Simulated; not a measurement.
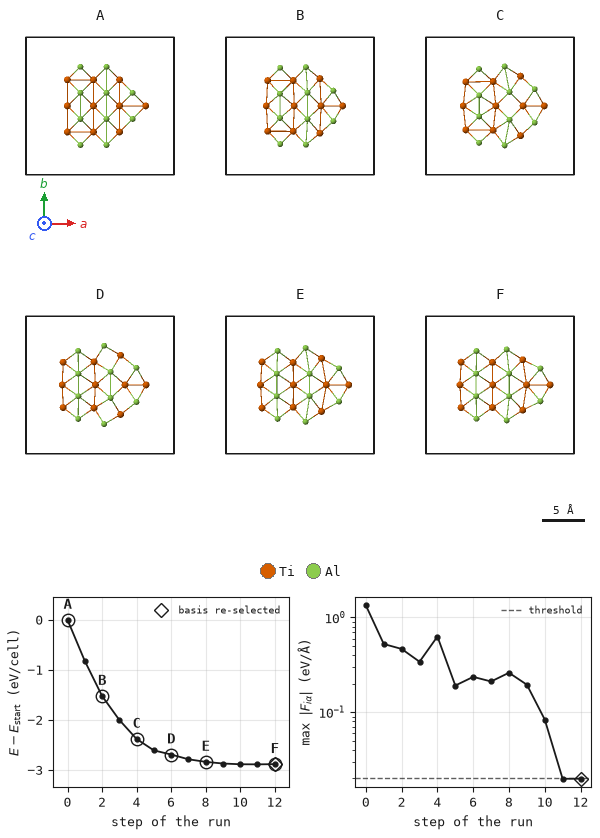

Frames of a relaxation of a wire of composition TiAl, marked on the history of the run. A ball-and-stick model of the 2 repeat of the cell, with the vacuum cut short, seen along the c axis.

Case: wire along [0 0 1], 20 atoms a period.

Theory: DFT PBEsol, scalar-relativistic, plane waves, PAW.

Input file:
```yaml
crystal:
  lattice:
    - [18.5, 0.0, 0.0]
    - [0.0, 18.8, 0.0]
    - [0.0, 0.0, 3.156295428]
  atoms:
    - { symbol: Ti, position: [0.2440841545, 0.3321119453, 0.5] }
    - { symbol: Ti, position: [0.2440841545, 0.5, 0.5] }
    - { symbol: Ti, position: [0.2440841545, 0.6678880547, 0.5] }
    - { symbol: Ti, position: [0.4146947182, 0.3321119453, 0.5] }
    - { symbol: Ti, position: [0.4146947182, 0.5, 0.5] }
    - { symbol: Ti, position: [0.4146947182, 0.6678880547, 0.5] }
    - { symbol: Ti, position: [0.5853052818, 0.3321119453, 0.5] }
    - { symbol: Ti, position: [0.5853052818, 0.5, 0.5] }
    - { symbol: Ti, position: [0.5853052818, 0.6678880547, 0.5] }
    - { symbol: Ti, position: [0.7559158455, 0.5, 0.5] }
    - { symbol: Al, position: [0.3293894363, 0.248167918, 0.0] }
    - { symbol: Al, position: [0.3293894363, 0.4160559727, 0.0] }
    - { symbol: Al, position: [0.3293894363, 0.5839440273, 0.0] }
    - { symbol: Al, position: [0.3293894363, 0.751832082, 0.0] }
    - { symbol: Al, position: [0.5, 0.248167918, 0.0] }
    - { symbol: Al, position: [0.5, 0.4160559727, 0.0] }
    - { symbol: Al, position: [0.5, 0.5839440273, 0.0] }
    - { symbol: Al, position: [0.5, 0.751832082, 0.0] }
    - { symbol: Al, position: [0.6706105637, 0.4160559727, 0.0] }
    - { symbol: Al, position: [0.6706105637, 0.5839440273, 0.0] }
basis:
  ecutwfc: 420
kpoints:
  mp_grid: { grid: [1, 1, 17] }
hamiltonian:
  xc: pbesol
scf:
  occupations: { method: gaussian, width: 0.05 }
output:
  forces: true
  stress: true
  eigenvalues: true
  populations: true
  write_density: true
  write_potential: true
  elf: true
  volumetric_format: npy
relax:
  adjacent_minimum: "off"
  f_tol: 0.02
  max_steps: 45
  cell: { fix: [a, b, alpha, beta, gamma], stress_tol: 0.03 }
```

Command:
```bash
dft run input.yaml --threads 4 --pin off --max-ram 11264MiB --backend cpu --events-out ev --progress --plain --runs-dir out
```

What happens along the run?

Over 11 accepted moves (12 points after the start) the energy falls by 2.881 eV per cell of the calculation. The largest force component goes from 1.3 to 0.02 eV/Å. The SCF was repeated once at an unchanged geometry on a basis and grid sized afresh for the cell, which shifted the energy by 4.0 meV per cell of the calculation at most. The largest moves relative to the centre of the atoms, 1.03 Å, are those of Al19 and Al20. By element the largest moves are Al 1.03 Å, Ti 0.89 Å. Along the periodic axis the drawn cell goes c 6.313 → 5.537 Å (−12.3 %). Some distances before and after: Ti5–Ti8 3.156 → 4.092 Å, Ti2–Ti5 3.156 → 3.965 Å, Ti1–Ti4 3.156 → 3.790 Å, Ti4–Ti7 3.156 → 3.679 Å. Among the angles between lasting bonds that change: Ti9–Al20–Ti10 180.0° → 151.4°, Ti8–Al20–Ti10 109.5° → 89.3°, Ti3–Al14–Ti6 70.5° → 88.5°. Energy changes below include the shifts from bases selected anew. From step 0 to 2: Ti10 moves most (0.36 Å), energy −1.519 eV per cell of the calculation. From step 2 to 4: Ti2 moves most (0.37 Å), energy −0.859 eV per cell of the calculation. From step 4 to 6: Al atoms move most (0.37 Å), energy −0.311 eV per cell of the calculation. From step 6 to 8: Ti atoms move most (0.39 Å), energy −0.147 eV per cell of the calculation. From step 8 to 12: Ti and Al atoms move most (0.22 Å), energy −45.9 meV per cell of the calculation.

| step | E − E(0), meV/atom | largest force component, eV/Å | note |
| --- | --- | --- | --- |
| 0 | 0.00 | 1.3412 |  |
| 1 | -41.01 | 0.5248 |  |
| 2 | -75.95 | 0.4654 |  |
| 3 | -99.90 | 0.3411 |  |
| 4 | -118.88 | 0.6295 |  |
| 5 | -130.32 | 0.1912 |  |
| 6 | -134.43 | 0.2361 |  |
| 7 | -139.17 | 0.2110 |  |
| 8 | -141.76 | 0.2609 |  |
| 9 | -143.42 | 0.1951 |  |
| 10 | -144.17 | 0.0837 |  |
| 11 | -144.26 | 0.0198 |  |
| 12 | -144.06 | 0.0199 | same geometry, new basis |

The PBEsol cell relaxation behind this (20 atoms in its input) needed 19 min on 4 threads of Arm Neoverse N1, with a peak memory of 2.7 GiB. The host was shared, and the program was a development build.
